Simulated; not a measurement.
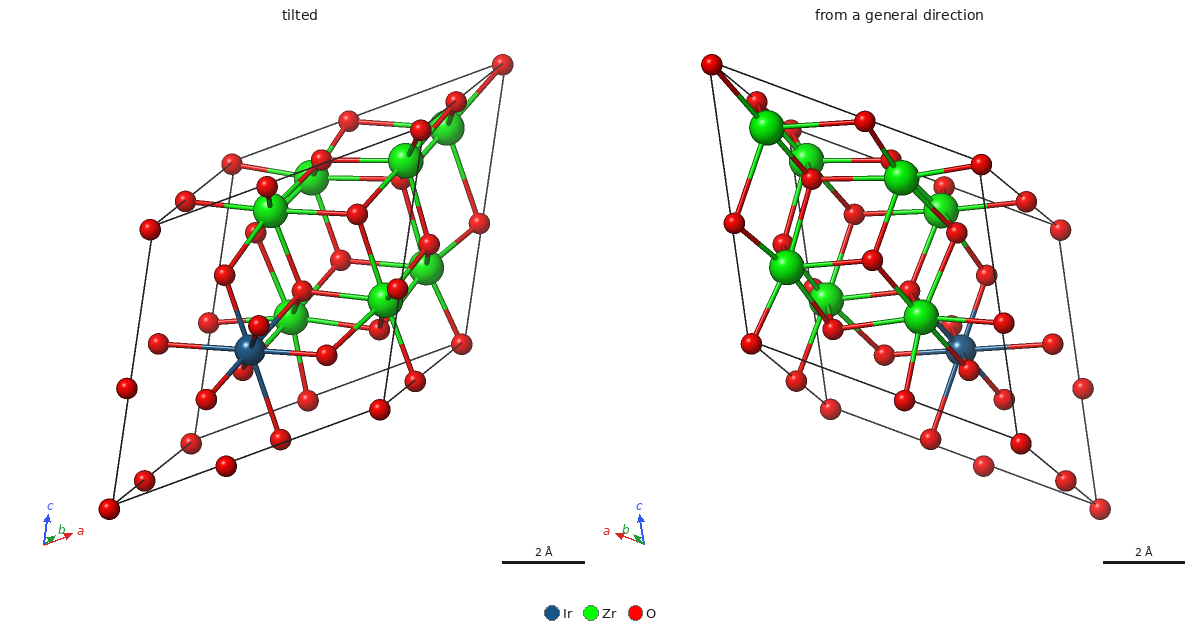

This ball-and-stick model is shown slightly off an axis and from a general direction. The supercell is drawn as a box. The host is ZrO₂, in a cell of 24 sites, and the cell carries a charge of +1.

### What imperfection does the supercell contain?

Iridium on a zirconium site (a substitutional impurity). It is bonded to eight O in a distorted cubic arrangement at about 2.0 to 2.4 Å. Some metal-metal contacts may not be counted.

Results below were computed with an electronic-structure code, DFT PBE, scalar-relativistic, plane waves, PAW; the settings were an energy cutoff of 420 eV, k-grid 2×2×2, Gaussian smearing of 0.01 eV, collinear spins.

### Does the defect leave unpaired spin?

No net moment in this solution.

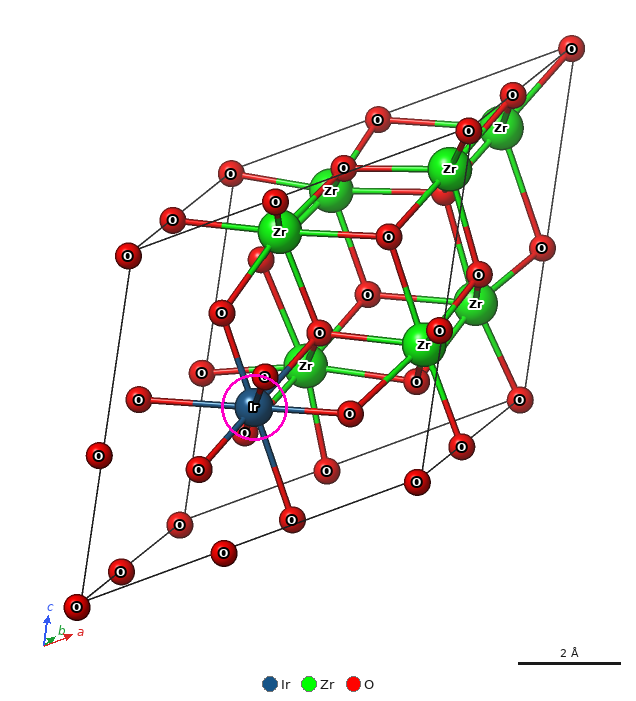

The same cell with a ring at the defect's site.

The atoms were relaxed in the host's cell with DFT PBE, scalar-relativistic, plane waves, PAW.

The PBE relaxation behind this (24 atoms in its input) took 7.9 s (wall time) on 4 threads of Intel Xeon 6975P-C (Granite Rapids), with a peak memory of 1.1 GiB. The machine was shared with other jobs. The program was a development build.
